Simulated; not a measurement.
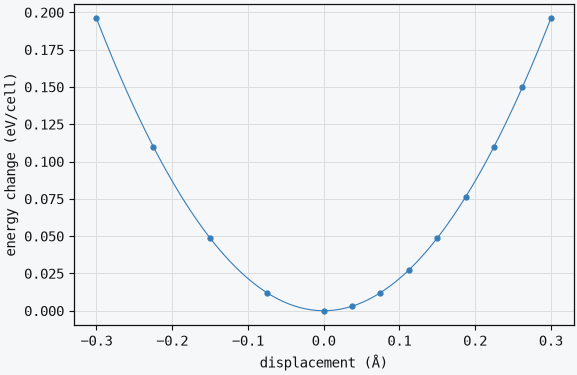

The plot gives the computed energy change against displacement.

How it was computed, with an electronic-structure code: all atoms of one element of a crystal moved along a line, all else fixed, by plane-wave density functional theory with PAW datasets, free energies less that of the undisturbed cell, pressure positive in compression; scalar-relativistic. Level: PBEsol, no spin polarisation.

For which of these solids was it computed?
A. NbRh, P4/mmm (No. 123), 15.4 Å³/atom, moved element Nb, direction [0.0, 1.0, 0.0]
B. TiSi, Cmmm (No. 65), 14.1 Å³/atom, moved element Si, direction [0.70711, -0.70711, 0.0]
C. Si₇Ge, P-43m (No. 215), 20.3 Å³/atom, moved element Si, direction [0.0, 0.0, 1.0]
D. CoGe, P2_13 (No. 198), 11.9 Å³/atom, moved element Ge, direction [0.57735, 0.57735, 0.57735]

Answer. A, NbRh: energy change from 0.0000 eV/cell to 0.1959 eV/cell. The others give: TiSi, energy change from 0.0000 eV/cell to 0.0189 eV/cell; CoGe, energy change from 0.00 eV/cell to 1.47 eV/cell; Si₇Ge, energy change from 0.0000 eV/cell to 0.5474 eV/cell.

For CoGe, limits of the calculation: no spin polarisation, a magnetic state may lie lower.

For NbRh, limits of the calculation: reference crystal is not relaxed.

Time and hardware: 33 of the runs behind this (PBEsol single point; inputs of 2 to 8 atoms) took 5.3 to 88 s of wall time each (median 23 s), on 1 to 2 threads of various AMD EPYC, Arm Neoverse and Intel Xeon processors. The hosts were shared, and the program was a development build.
